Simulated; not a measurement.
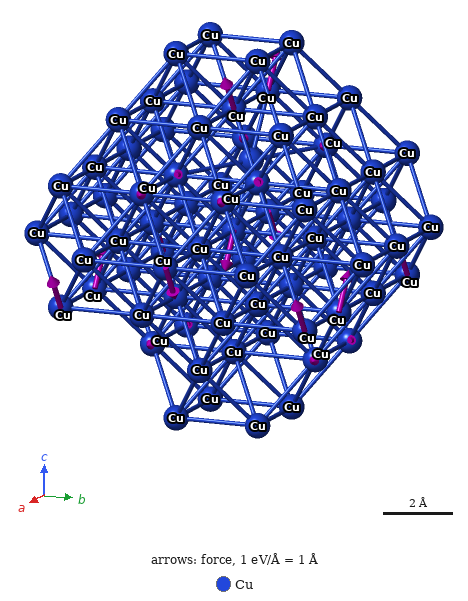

Starting geometry of a defect cell of composition Cu (started half-way along a vacancy jump, in the symmetry of that start) with the computed forces as purple arrows. A ball-and-stick model of the atoms within 5.8 Å of the atom that moves most (axes of the conventional cell (2 times the calculation's cell)), seen slightly off an axis. Lengths and directions refer to the drawn axes.

The calculation used an electronic-structure code, DFT PBE, scalar-relativistic, plane waves, PAW.

The input:
```yaml
crystal:
  lattice:
    - [5.4446223842, -5.4446223842, 0.0]
    - [5.4446223842, 0.0, 5.4446223842]
    - [0.0, -5.4446223842, 5.4446223842]
  atoms:
    - { symbol: Cu, position: [0.6666666667, 0.0, 0.3333333333] }
    - { symbol: Cu, position: [0.6666666667, 0.3333333333, 0.0] }
    - { symbol: Cu, position: [0.6666666667, 0.0, 0.6666666667] }
    - { symbol: Cu, position: [0.6666666667, 0.3333333333, 0.3333333333] }
    - { symbol: Cu, position: [0.6666666667, 0.6666666667, 0.0] }
    - { symbol: Cu, position: [0.6666666667, 0.3333333333, 0.6666666667] }
    - { symbol: Cu, position: [0.6666666667, 0.8333333333, 0.1666666667] }
    - { symbol: Cu, position: [0.6666666667, 0.6666666667, 0.6666666667] }
    - { symbol: Cu, position: [0.3333333333, 0.0, 0.0] }
    - { symbol: Cu, position: [0.3333333333, 0.0, 0.3333333333] }
    - { symbol: Cu, position: [0.3333333333, 0.3333333333, 0.0] }
    - { symbol: Cu, position: [0.3333333333, 0.0, 0.6666666667] }
    - { symbol: Cu, position: [0.3333333333, 0.3333333333, 0.3333333333] }
    - { symbol: Cu, position: [0.3333333333, 0.6666666667, 0.0] }
    - { symbol: Cu, position: [0.3333333333, 0.3333333333, 0.6666666667] }
    - { symbol: Cu, position: [0.3333333333, 0.6666666667, 0.3333333333] }
    - { symbol: Cu, position: [0.3333333333, 0.6666666667, 0.6666666667] }
    - { symbol: Cu, position: [0.0, 0.0, 0.0] }
    - { symbol: Cu, position: [0.0, 0.0, 0.3333333333] }
    - { symbol: Cu, position: [0.0, 0.3333333333, 0.0] }
    - { symbol: Cu, position: [0.0, 0.0, 0.6666666667] }
    - { symbol: Cu, position: [0.0, 0.3333333333, 0.3333333333] }
    - { symbol: Cu, position: [0.0, 0.6666666667, 0.0] }
    - { symbol: Cu, position: [0.0, 0.3333333333, 0.6666666667] }
    - { symbol: Cu, position: [0.0, 0.6666666667, 0.3333333333] }
    - { symbol: Cu, position: [0.0, 0.6666666667, 0.6666666667] }
basis:
  ecutwfc: 420
kpoints:
  mp_grid: { grid: [4, 4, 4] }
hamiltonian:
  xc: pbe
scf:
  occupations: { method: gaussian, width: 0.1 }
output:
  forces: true
  stress: true
  eigenvalues: true
  write_density: true
  write_potential: true
  elf: true
  volumetric_format: npy
relax:
  adjacent_minimum: "off"
  f_tol: 0.02
  max_steps: 60
  escape_saddle: false
```

Run as
```bash
dft run input.yaml --threads 4 --pin off --max-ram 9216MiB --backend cpu --events-out ev --progress --plain --runs-dir out
```

Q: What follows when this structure is relaxed?

A: It isn't relaxed: the largest force vector, on Cu atoms, is 1.34 eV/Å. The final displacements follow the starting forces only in part (cosine between the two patterns 0.83). Over 3 geometry steps the energy falls by 0.512 eV per cell of the calculation. Largest force component: 1.1 eV/Å at the start, 0.006 eV/Å at the end. The largest moves, 0.17 Å, are those of Cu1, Cu5, Cu10 and Cu23. Cu23 goes along [1 0 −3]. The cell doesn't change. Some distances before and after: Cu1–Cu7 2.223 → 2.385 Å, Cu16–Cu25 2.567 → 2.724 Å, Cu11–Cu17 2.567 → 2.660 Å, Cu18–Cu25 2.567 → 2.473 Å.

Limits of the set-up: the periodic images lie only 7.7 Å apart, so the values are limited by the cell's size.

Run time: a run of the PBE relaxation behind this (26 atoms in its input) needed 3 min (wall time) on 4 threads of Arm Neoverse V2, with a peak memory of 2.6 GiB. The host was shared, and the program was a development build.
